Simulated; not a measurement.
ZrSe$_{3}$

```
Zr Se
1.0
     5.37461    0.00000    0.00722
     0.00000    3.73311    0.00000
    -1.21085    0.00000   10.22669
Zr Se
2 6
Direct
  0.28212 0.25000 0.64406
  0.71788 0.75000 0.35594
  0.76115 0.25000 0.55062
  0.23885 0.75000 0.44938
  0.46316 0.25000 0.19810
  0.53684 0.75000 0.80190
  0.90515 0.25000 0.20000
  0.09485 0.75000 0.80000
```

Space group P2₁/m; changed on purpose from its base cell (volume × 1.10, shape and atoms relaxed).

Method: DFT PBEsol, scalar-relativistic, plane waves, PAW.

Question: What can the converged valence pseudo-density and electron localisation function tell about the bonding?

Answer: Se–Se (2.37 Å): the density is about 0.62 e/Å³ at the midpoint; the ELF peaks at about 0.60 between the atoms.
Zr–Se (2.85 Å): ρ at the midpoint is about 0.29 e/Å³; the ELF is about 0.45 at the midpoint.

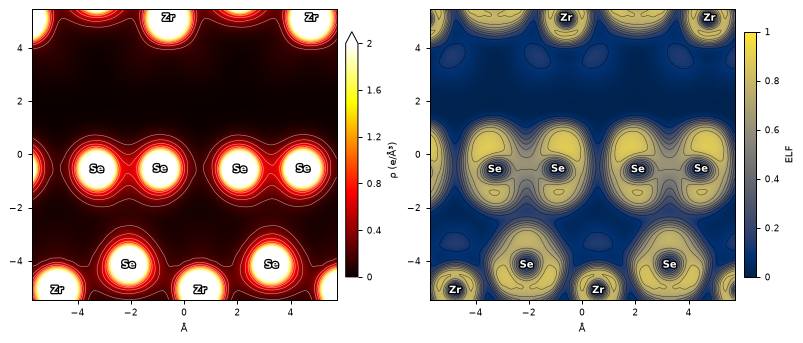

Computed valence pseudo-density and electron localisation function on the (010) plane of the conventional cell, in this order. 

In a PAW calculation such maps are meaningful between the atoms, not at the nuclei.

A run of the PBEsol fixed-volume relaxation behind this (8 atoms in its input) took 2.6 min of wall time on 4 threads of Intel Xeon Platinum 8375C (Ice Lake), with a peak memory of 1.4 GiB. The host was shared with other jobs. The program was a development build.
